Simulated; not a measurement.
CrBr2: several calculations on one system

**1. Relaxation**

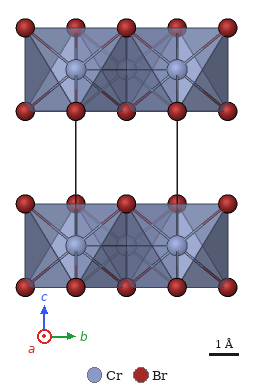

A crystal of CrBr₂ (set up in C2/m), before the relaxation. The picture is a polyhedral view of the conventional cell (2 times the calculation's cell), seen along the a axis. Lengths and directions refer to the drawn axes.

Case: volume × 0.94, shape and atoms relaxed.

Method: DFT r2SCAN, scalar-relativistic, plane waves, PAW.

Input
```yaml
crystal:
  lattice:
    - [3.560125454, -1.8043512302, 0.0255556154]
    - [3.560125454, 1.8043512302, 0.0255556154]
    - [-0.6462769396, 0.0, 6.2716294287]
  atoms:
    - { symbol: Cr, position: [0.0, 0.0, 0.0], spin: 3.92 }
    - { symbol: Br, position: [0.6486195063, 0.6486195063, 0.2370092601] }
    - { symbol: Br, position: [0.3513804937, 0.3513804937, 0.7629907399] }
basis:
  ecutwfc: 500
kpoints:
  mp_grid: { grid: [8, 8, 4] }
hamiltonian:
  xc: r2scan
scf:
  occupations: { method: gaussian, width: 0.02 }
output:
  forces: true
  stress: true
  eigenvalues: true
  populations: true
magnetization:
  spin_polarized: true
relax:
  adjacent_minimum: "off"
  f_tol: 0.01
  max_steps: 30
  cell: { stress_tol: 0.1, fix: [volume] }
```

Command:
```bash
dft run input.yaml --threads 1 --pin off --max-ram 2560MiB --backend cpu --events-out ev --progress --plain --runs-dir out
```

Predict the outcome.

Answer. After 4 accepted moves (5 points after the start) the energy has fallen by 3.0 meV per atom. Largest force component: 0.23 eV/Å at the start, 0.0021 eV/Å at the end. Pressure: 1.86 GPa at the start and 0.78 GPa at the end. At 1 point the geometry stayed and the basis and grid were re-selected for the new cell (energy shift of less than 0.05 meV per atom at most each time). The largest moves relative to the cell, 0.030 Å, are those of Br2 and Br3. Br2 goes along +c. Cr stays in place. The drawn cell changes at constant volume: a 7.120 → 7.131 Å (+0.1 %), b 3.609 → 3.640 Å (+0.9 %), c 6.305 → 6.235 Å (−1.1 %), β 95.5° → 94.8°. Some distances before and after: Cr1–Br2 2.511 → 2.537 Å. The space group stays C2/m (No. 12). Cost: 3.3 min on 1 thread of Arm Neoverse V2, on a shared host, peak memory 0.74 GiB.

After the run, drawn alike:

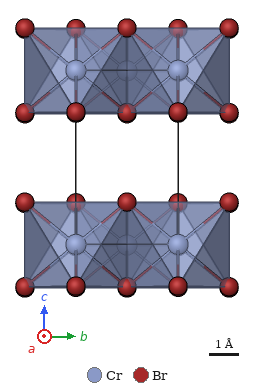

Limits of the set-up: layers or molecules are held without a dispersion correction, so any spacing between them is unreliable.

**2. Relaxation**

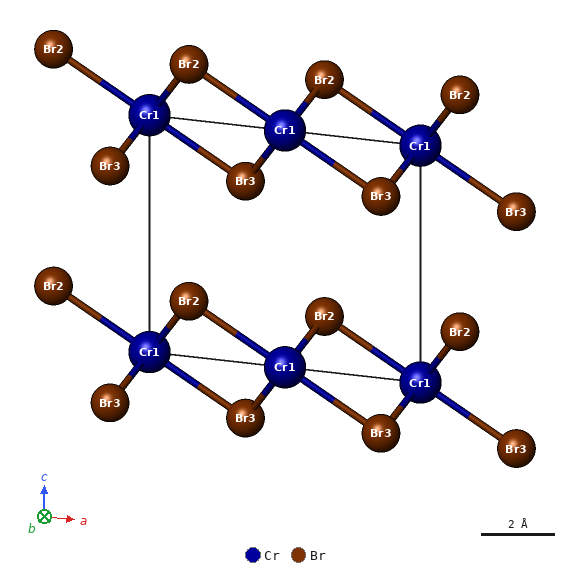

Starting structure of crystalline CrBr₂ (set up in C2/m). The picture is a ball-and-stick view of the conventional cell (2 times the calculation's cell), seen along the b axis. Lengths and directions refer to the drawn axes.

All numbers below come from DFT r2SCAN, scalar-relativistic, plane waves, PAW.

The input:
```yaml
crystal:
  lattice:
    - [3.744669, -1.831055, 0.0]
    - [3.744669, 1.831055, 0.0]
    - [-0.726847, 0.0, 6.465946]
  atoms:
    - { symbol: Cr, position: [0.0, 0.0, 0.0], spin: 3.93 }
    - { symbol: Br, position: [0.645774, 0.645774, 0.233228] }
    - { symbol: Br, position: [0.354226, 0.354226, 0.766772] }
basis:
  ecutwfc: 500
kpoints:
  mp_grid: { grid: [8, 8, 4] }
hamiltonian:
  xc: r2scan
scf:
  occupations: { method: gaussian, width: 0.02 }
output:
  forces: true
  stress: true
  eigenvalues: true
  populations: true
  write_density: true
  write_potential: true
  elf: true
  volumetric_format: npy
magnetization:
  spin_polarized: true
relax:
  adjacent_minimum: "off"
  f_tol: 0.005
  max_steps: 80
  cell: { stress_tol: 0.05 }
```

Launched with:
```bash
dft run input.yaml --threads 1 --pin off --max-ram 2560MiB --backend cpu --events-out ev --progress --plain --runs-dir out
```

Where does the relaxation end?

The largest moves relative to the cell, 0.024 Å, are those of Br2 and Br3. Br2 goes along [3 0 −1]. Cr stays in place. The volume changes by −3.3 %, with a 7.489 → 7.267 Å (−3.0 %), b 3.662 → 3.653 Å (−0.2 %), c 6.507 → 6.494 Å (−0.2 %), β 96.4° → 95.6°. Some distances before and after: Cr1–Br2 3.200 → 3.088 Å. The space group stays C2/m (No. 12). Over 4 accepted moves (5 points after the start) the energy falls by 2.8 meV per atom. The largest force component goes from 0.098 to 0.0024 eV/Å. Pressure: −0.71 GPa at the start and −0.01 GPa at the end. At 1 point the geometry stayed and the basis and grid were re-selected for the new cell (energy shift of 0.2 meV per atom at most each time). The run took 3.6 min on 1 thread of Arm Neoverse V2 (shared host), peak memory 0.79 GiB.

The end point in the same view:

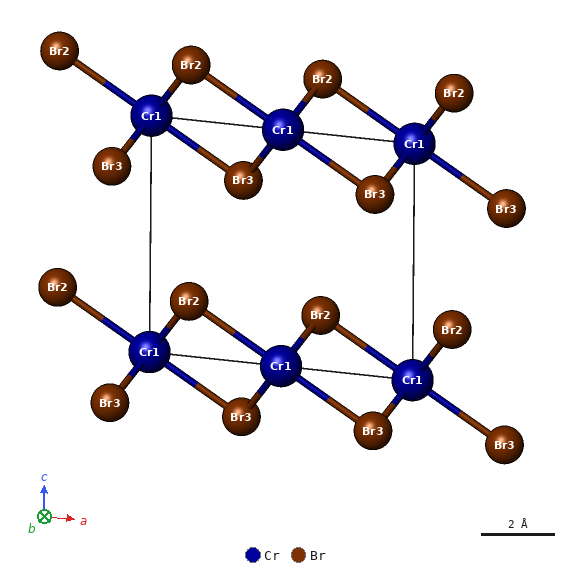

Limits of the set-up: layers or molecules are held without a dispersion correction, so any spacing between them is unreliable.

**3. A change**

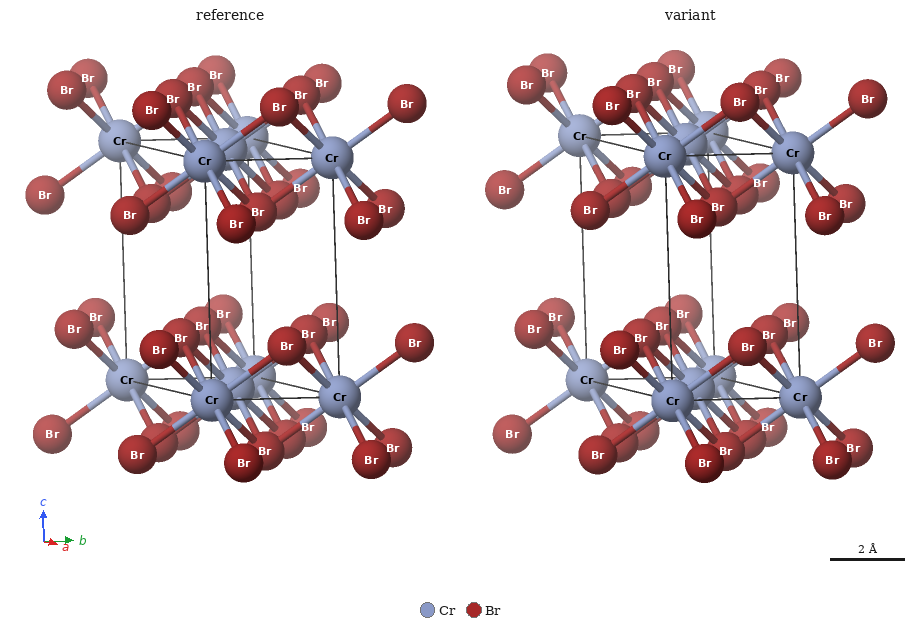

Left: a crystal of CrBr₂ (set up in C2/m). Right: the same structure after one change, at the same scale. The picture is a ball-and-stick view of the conventional cell (2 times the calculation's cell), seen from a free direction. Lengths and directions refer to the drawn axes.

These are results of DFT r2SCAN, scalar-relativistic, plane waves, PAW, not measurements. Set-up: plane-wave cutoff 500 eV; k-point mesh 8 × 8 × 4; occupations gaussian; smearing width 0.02 eV; collinear spin.

What was changed?

The volume is changed by +3.0 %. The cell's shape and the atoms are relaxed at that volume.

How do the computed properties respond?

The energy changes by less than 1 meV per atom. Pressure: 0.0 GPa before, −0.2 GPa after. The absolute magnetisation per cell goes from 4.19 to 4.20 μB (net moment 4.00 and 4.00 μB). Cell: a 7.267 → 7.316 Å (+0.7 %), b 3.653 → 3.657 Å (+0.1 %), c 6.494 → 6.637 Å (+2.2 %). Volume +3.0 %. The largest moves relative to the cell, 0.034 Å, are those of Br atoms. Cr stays in place. Among the bonded contacts that change: Br–Cr 3.088 → 3.109 Å. The space group stays C2/m (No. 12).

Limits of the set-up: layers or molecules are held without a dispersion correction, so any spacing between them is unreliable.
